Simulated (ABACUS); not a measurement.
**Energy of TiC along an even scaling of the cell**

System: TiC (Fm-3m, 2 atoms in the cell).
Method: Kohn-Sham DFT of a periodic cell, PBE, PseudoDojo NC SR 0.4.1 PBE standard, no spin polarisation (ABACUS 3.10.1).

The 7 runs differ only in the geometry, by an even scaling of the cell at fixed fractional positions. The structure derives from a Materials Project entry.

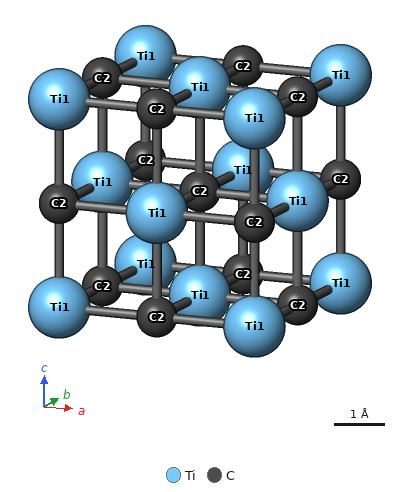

Figure 1. The structure of run 4 (ball-and-stick view of the cell 4 times as large as that of the calculation, set on its symmetry axes, seen slightly off an axis; atoms are numbered from 1 in the order of the input).

### The input of run 4
```
INPUT_PARAMETERS
suffix              TiC
calculation         scf
basis_type          pw
pseudo_dir          ./
symmetry            1
dft_functional      pbe
ecutwfc             84
pseudo_rcut         10
nspin               1
nbands              12
ks_solver           dav
smearing_method     fd
smearing_sigma      0.00367493
scf_thr             1e-08
scf_nmax            100
mixing_type         broyden
mixing_beta         0.7
cal_force           1
cal_stress          1
kpar                4
```

### File STRU of run 4
```
ATOMIC_SPECIES
Ti 47.8670 Ti.upf
C 12.0110 C.upf

LATTICE_CONSTANT
1.8897261246

LATTICE_VECTORS
0.0000000000 2.1657188437 2.1657188437
2.1657188437 0.0000000000 2.1657188437
2.1657188437 2.1657188437 0.0000000000

ATOMIC_POSITIONS
Direct

Ti
0.0
1
0.0000000000 0.0000000000 0.0000000000 1 1 1

C
0.0
1
0.5000000000 0.5000000000 0.5000000000 1 1 1
```

### File KPT of run 4
```
K_POINTS
0
Gamma
11 11 11 0 0 0
```

Command:
```bash
OMP_NUM_THREADS=1 mpirun -np 4 abacus > log
```

Lattice vectors (Å) and fractional positions of run 4:
```
   0.000000    2.165719    2.165719
   2.165719    0.000000    2.165719
   2.165719    2.165719    0.000000
Ti  0.000000  0.000000  0.000000
C   0.500000  0.500000  0.500000
```

Run 3 differs from it as follows:
```diff
-0.0000000000 2.1657188437 2.1657188437
-2.1657188437 0.0000000000 2.1657188437
-2.1657188437 2.1657188437 0.0000000000
+0.0000000000 2.1511833799 2.1511833799
+2.1511833799 0.0000000000 2.1511833799
+2.1511833799 2.1511833799 0.0000000000
```

### Results, with one run withheld

| run | volume per atom (Å³) | free energy per atom, from the lowest run given (meV) | pressure (GPa) |
| --- | --- | --- | --- |
| 1 | 9.548 | 33.39 | 18.03 |
| 2 | 9.752 | 14.68 | 11.49 |
| 3 | 9.955 | ? | ? |
| 4 | 10.158 | 0.00 | 0.29 |
| 5 | 10.361 | 2.61 | −4.45 |
| 6 | 10.564 | 11.02 | −8.81 |
| 7 | 10.767 | 24.68 | −12.75 |

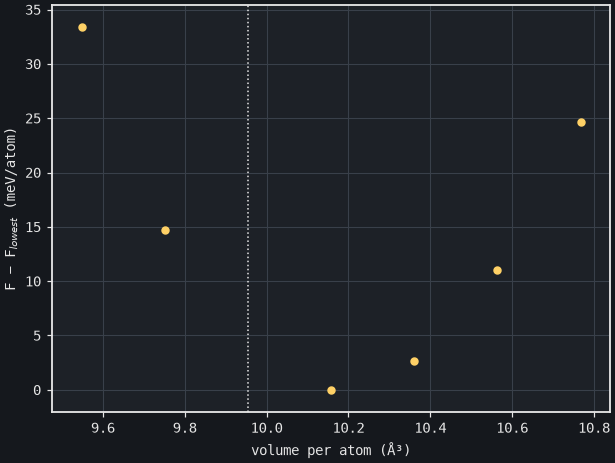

Figure 2. Free energy per atom of the runs given; the dotted line marks run 3.

What should run 3 give?

A cubic polynomial in V^(−2/3) (the Birch–Murnaghan form), fitted to the 6 runs given, misses them by at most 0.02 meV per atom. With x = V^(−2/3) − 0.21295 Å⁻², it reads F = −0.0041082 − 23.239 x + 3.9511e+05 x² − 1.5463e+05 x³ (meV per atom). At run 3 it gives 3.82 meV per atom, and the run itself gives 3.79. The slope of the fit gives a pressure −dF/dV of 5.69 GPa there, and the run prints 5.61 GPa. The two needn't agree exactly: the fit is approximate, and the printed stress carries an error of its own. The fit has its minimum at 10.174 Å³ per atom, where V d²F/dV² gives 251 GPa: the bulk modulus at this level, since symmetry fixes the shape and the positions.

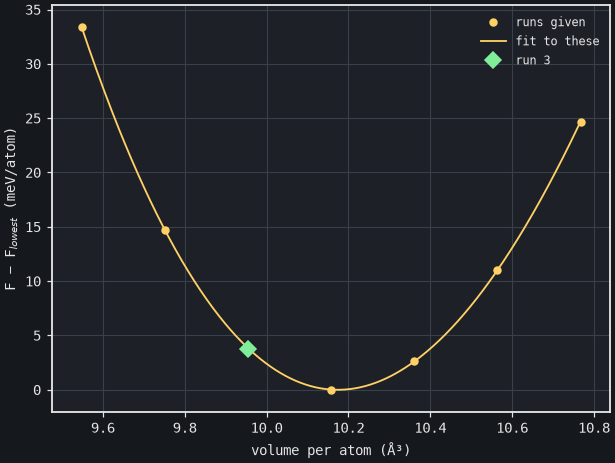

Figure 3. The fit and the withheld run.

### Some lines of the output (run 3)
```
[...]
 E_Fermi        1.0333819450         14.0598826617
 E_Fermi        1.1294780189         15.3673368231
 E_Fermi        1.1205215925         15.2454783905
 E_Fermi        1.1112524810         15.1193656582
 E_Fermi        1.1116786718         15.1251642814
 E_Fermi        1.1132431231         15.1464497341
 E_Fermi        1.1135304034         15.1503583831
 E_Fermi        1.1135122026         15.1501107485
 E_KS(sigma->0) -130.8811441406      -1780.7293210720
 E_Fermi        1.1134135857         15.1487689958
 final etot is -1780.7304906 eV
 EFERMI = 15.148768996 eV
 TOTAL-PRESSURE: 56.146260 KBAR
 !FINAL_ETOT_IS -1780.7304906225101604 eV
```

Cost: 7 timed runs behind this (PBE equation of state; inputs of 2 atoms) needed 9.4 to 11 s of wall time each (median 10 s), on 4 MPI ranks of Intel Xeon Platinum 8259CL (Skylake/Cascade Lake). The hosts were shared with other jobs, which can slow a run.
